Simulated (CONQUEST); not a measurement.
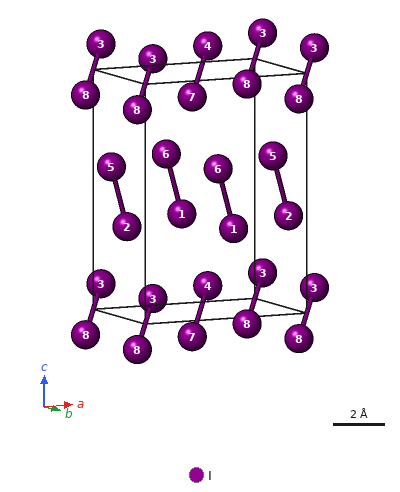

**Figure 1.** The input geometry (ball-and-stick view of the cell of the calculation, set on other vectors, seen at an oblique angle; atoms are numbered from 1 in the order of the input). Near neighbours in the crystal (not all of them lie inside the picture): I has 1 I at 2.64 Å.

# Run report: I, single-point calculation at one volume of an equation of state

I (8 atoms in the cell), computed with Kohn-Sham DFT of a periodic cell, PBE, PseudoDojo NC PBE, no spin polarisation (CONQUEST 1.3).

The structure derives from an entry of the Crystallography Open Database. It belongs to a series of runs on one base structure; here: volume scaled by 0.96.

Output:
```
Simulation cell dimensions:     8.9295 a0 x    13.5528 a0 x    18.2568 a0

      Atomic coordinates (a0)
         Atom         X         Y         Z  Species
            1    1.3332    6.7764    7.0179        1
            2    5.7979    0.0000    7.0179        1
            3    1.3332    0.0000    2.1105        1
            4    5.7979    6.7764    2.1105        1
            5    3.1316    0.0000   11.2389        1
            6    7.5963    6.7764   11.2389        1
            7    3.1316    6.7764   16.1463        1
            8    7.5963    0.0000   16.1463        1

         Monkhorst-Pack mesh:   6 x   4 x   3 gamma-centred
        This calculation includes non-local pseudopotentials,
         with a maximum core radius of      6.50326912

    Job title: I
    Job to be run: static calculation

    Ground state search:
      Support functions represented with PAO basis
      1:1 PAO to SF mapping
      Non-spin-polarised electrons
      Solving for the K matrix using diagonalisation
      Using Fermi-Dirac smearing

    Integration grid size:     48 x   72 x   96

    Integration grid spacing:  0.186 a0 x 0.188 a0 x 0.190 a0

    Number of species:  1
    --------------------------------------------------------
    |   #  mass (au)  Charge (e)  SF Rad (a0)  NSF  Label  |
    --------------------------------------------------------
    |   1    126.900       7.000        6.846    9  I      |
    --------------------------------------------------------
          SCF tolerance:                 0.00000100
          SCF iterations:               100

    The functional used will be GGA PBE96

           radial cut-off to be used is taken to be max PAO cut-off radius for this species:    6.503269

           greatest ang. mom. for making density from PAOs:  2
    Minimum blocs/proc is     5184. Maximum blocs/proc is     5184
    set_atom_dens: In set_atomic_density, electrons :      56.000000000000
 matrix_size & matrix_size_padH =           72          72

    Screened ion int: energy:     -76.486376802187 Ha

    new_SC_potl: Starting.  Tolerance:  0.10000E-05

    PulayMixSC: Starting Pulay mixing, A_up =  0.500 A_dn =  0.500
    PulayMixSC: Spin non-polarised calculation.
          Harris-Foulkes Energy            :      -103.413302507469979 Ha
          (TS=0 as O(N) or entropic contribution is negligible)
          DFT Total Energy                 :      -103.347548267859352 Ha
          Total number of electrons        :        56.000000000001002
    PulayMixSC: Pulay iteration     1 residual:              0.23559E-02
          Harris-Foulkes Energy            :      -103.368496912528116 Ha
          (TS=0 as O(N) or entropic contribution is negligible)
          DFT Total Energy                 :      -103.358524792645341 Ha
          Total number of electrons        :        56.000064050636304
    PulayMixSC: Pulay iteration     2 residual:              0.98940E-03
          Harris-Foulkes Energy            :      -103.360006491748237 Ha
          (TS=0 as O(N) or entropic contribution is negligible)
          DFT Total Energy                 :      -103.359830264086213 Ha
          Total number of electrons        :        56.000116039223037
    PulayMixSC: Pulay iteration     3 residual:              0.98421E-04
          Harris-Foulkes Energy            :      -103.359912508523308 Ha
          (TS=0 as O(N) or entropic contribution is negligible)
          DFT Total Energy                 :      -103.359907157037256 Ha
          Total number of electrons        :        56.000123178406739
    PulayMixSC: Pulay iteration     4 residual:              0.24109E-04
          Harris-Foulkes Energy            :      -103.359909310694334 Ha
          (TS=0 as O(N) or entropic contribution is negligible)
          DFT Total Energy                 :      -103.359909048687598 Ha
          Total number of electrons        :        56.000125918880421
    PulayMixSC: Pulay iteration     5 residual:              0.84191E-05
          Harris-Foulkes Energy            :      -103.359909105208999 Ha
          (TS=0 as O(N) or entropic contribution is negligible)
          DFT Total Energy                 :      -103.359909102510159 Ha
          Total number of electrons        :        56.000127436509580
    PulayMixSC: Pulay iteration     6 residual:              0.60121E-06
    PulayMixSC: Reached SCF tolerance of  0.60121E-06 after      6 iterations
      | Number of electrons      =        56.000127
      |* band energy as 2Tr[K.H] =       -21.241824574554101 Ha
      |  screened ion-ion energy =       -76.486376802187209 Ha
      |  Ha correction           =         0.619506762285815 Ha
      |  XC correction           =        -6.251197863853808 Ha
      |* Harris-Foulkes energy   =      -103.359909105208999 Ha
      |* DFT total energy        =      -103.359909102510159 Ha
      |  estimated accuracy      =        -0.000000002698840 Ha

    force: Forces on atoms (Ha/a0)
    force:  Atom   X              Y              Z
    force:     1   0.0260230346  -0.0000000000  -0.0414766541
    force:     2   0.0260230346   0.0000000000  -0.0414766541
    force:     3   0.0260230346   0.0000000000   0.0414766541
    force:     4   0.0260230346  -0.0000000000   0.0414766541
    force:     5  -0.0260230346   0.0000000000   0.0414766541
    force:     6  -0.0260230346   0.0000000000   0.0414766541
    force:     7  -0.0260230346  -0.0000000000  -0.0414766541
    force:     8  -0.0260230346  -0.0000000000  -0.0414766541

    force: Maximum force :        0.04147665(Ha/a0) on atom         6 in z direction
    force: Force Residual:        0.04896439 Ha/a0
    force: Total stress:         -3.75264639     0.00000000     0.00000000 GPa
                            -0.00000000    -0.36324430     0.00000000
                             0.00000000     0.00000000    -9.08278677
    force: Average pressure:      4.39955916 GPa

    force: Finished force
    get_E_and_F: Change in energy during last step of electronic optimisation:  0.20549E-06

    BIBLIOGRAPHY: Please consider citing the following references in the conquest.bib file

    CONQUEST:         Bowler2002pt, Miyazaki2004, Nakata2020
    Basis:            Bowler2019
    DM:               Bowler:2006xr
    Pseudopotentials: Hamann2013, Bowler2019
    XC functional:    Perdew1996
```

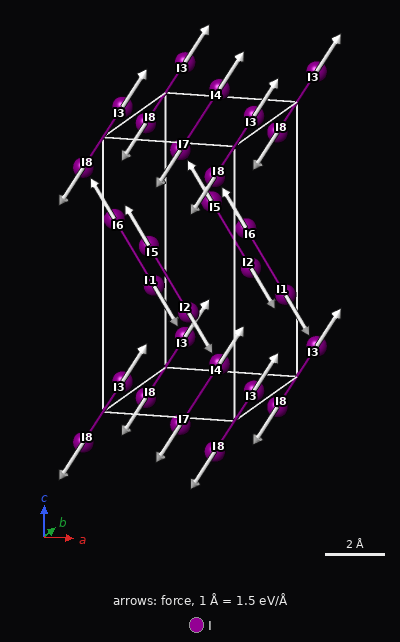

**Figure 2.** Forces on the atoms as white arrows (ball-and-stick view of the cell of the calculation, seen slightly off an axis; atoms are numbered from 1 in the order of the input). The largest act on all 8 I atoms (2.52 eV/Å). The geometry is not a stationary point of this energy.

The run was set up as follows.

Input:
```
IO.Title I
IO.Coordinates coords.dat
IO.FractionalAtomicCoords T
IO.Iprint 2
IO.Iprint_init 1
General.NumberOfSpecies 1
General.PseudopotentialType hamann
AtomMove.TypeOfRun static
AtomMove.FullStress T
Grid.PointsAlongX 48
Grid.PointsAlongY 72
Grid.PointsAlongZ 96
DM.SolutionMethod diagon
Diag.MPMesh T
Diag.GammaCentred T
Diag.MPMeshX 6
Diag.MPMeshY 4
Diag.MPMeshZ 3
Diag.kT 0.00183747
minE.SCTolerance 1e-6
SC.MaxIters 100
IO.AtomChargeOutput T
%block ChemicalSpeciesLabel
1 126.900 I
%endblock
```

Launched with:
```bash
OMP_NUM_THREADS=1 Conquest
```

Key numbers:

- outcome: converged
- space group (tolerance 0.01 Å): Cmce (64)
- electrons treated: 56
- free energy: −2812.5664 eV
- Fermi energy: −4.539 eV
- gap on the k-point mesh: 1.25 eV
- pressure: 4.40 GPa
- largest force (length of the vector): 2.518 eV/Å
- hardware: 1 thread of AMD EPYC (Zen 3), 32 GiB of memory available, shared host
- wall time: 32 s
- peak memory: 0.6 GiB

Remarks:

Points of doubt noted for this run: small atomic basis.
